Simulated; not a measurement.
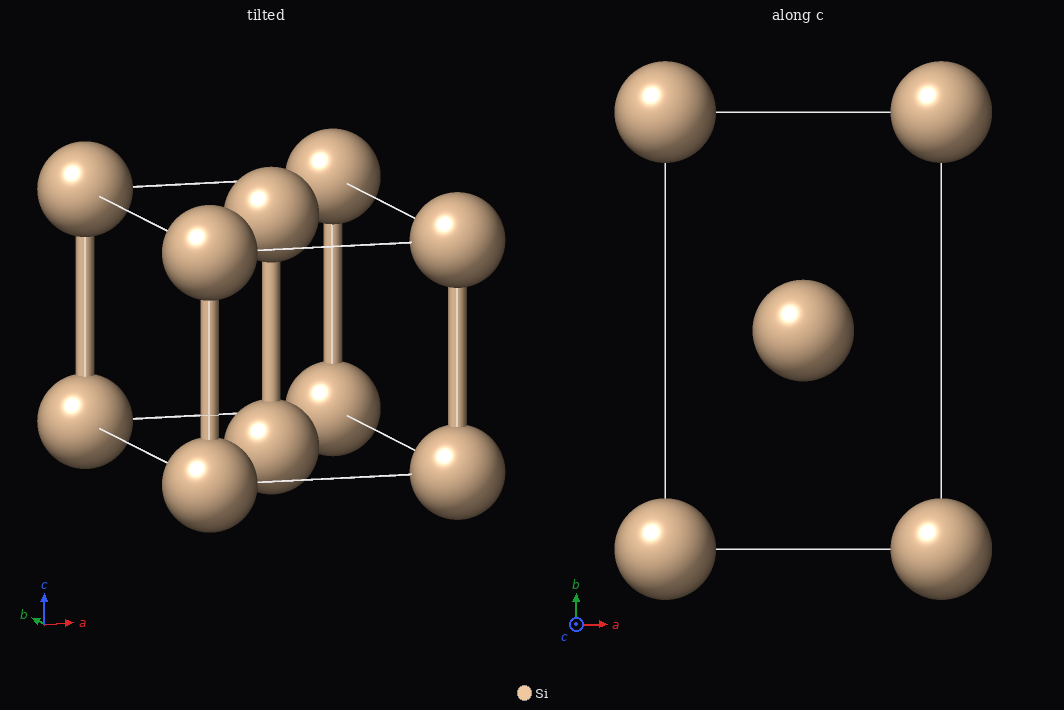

Crystal structure, ball-and-stick style, seen slightly off an axis and along the c axis. Atoms at the boundary of the conventional unit cell (the box) are drawn once for each face, edge or corner they touch.

Si, space group Cmmm (No. 65), a = 2.76 Å, b = 4.37 Å, c = 2.50 Å, α = 90.00°, β = 90.00°, γ = 90.00°.

Level of theory: DFT PBE, scalar-relativistic, plane waves, PAW. Settings were a kinetic-energy cutoff of 420 eV, k-points about 0.12 Å⁻¹ apart, Gaussian smearing of 0.15 eV, no spin polarisation.

### Is the electronic structure metallic or gapped?

No gap: in this calculation bands cross the Fermi level.

### Give the pressure and its sign.

The computed pressure is 0.8 GPa (compressed: it would expand). The stress isn't hydrostatic: its largest component is 4.4 GPa in size.

The cell started as a structure listed in the Materials Project. The cell was then strained or its atoms displaced on purpose. It was the input of a calculation with the program.

Run time: the PBE single point behind this took 6.4 s on one thread of Intel Xeon 6975P-C (Granite Rapids), with a peak memory of 0.58 GiB. Launch command: `dft run input.yaml --threads 1 --pin off --max-ram 2560MiB --backend cpu --events-out ev --progress --plain --runs-dir out`. The host was shared with other jobs. The program was a development build.
